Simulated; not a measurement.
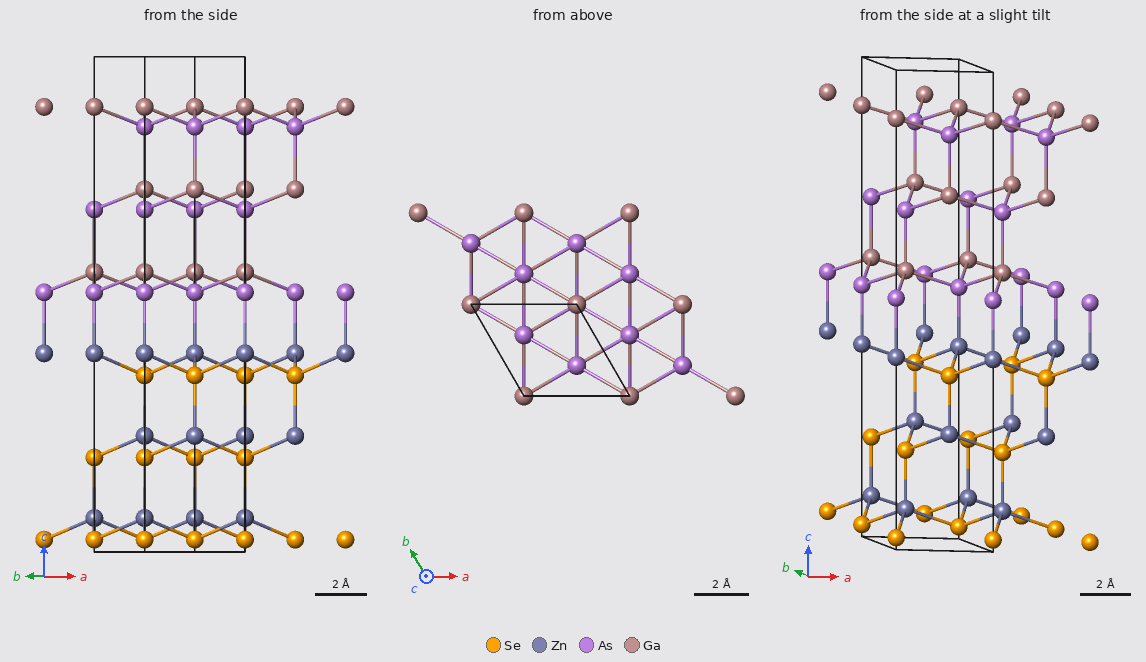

A ball-and-stick picture of a periodic stack of two materials, seen from the side, from above and from the side at a slight tilt; the box is the simulation cell in a reduced setting, and 2×2 cells are drawn in the plane (a layer on the cell's face shows at both ends).

Q: What does the stack consist of?

A: ZnSe (1 1 1) (F-43m, 6 atoms) and GaAs (1 1 1) (F-43m, 6 atoms).

Q: Give the in-plane cell and the period of the stack.

A: The in-plane vectors are 3.98 and 3.98 Å long, those of ZnSe, to which GaAs is strained; the stack repeats after 19.6 Å.

The atoms and the stacking vector were relaxed with DFT PBEsol, scalar-relativistic, plane waves, PAW, the in-plane cell held. The two parents, named as they started, are listed structures, not always the stable forms, and thin layers can change their stacking on relaxation.

Run time: a run of the PBEsol cell relaxation behind this (12 atoms in its input) needed 9 min of wall time on 2 threads of Intel Xeon Platinum 8259CL (Skylake/Cascade Lake), with a peak memory of 1.4 GiB. The host was shared with other jobs. The program was a development build.
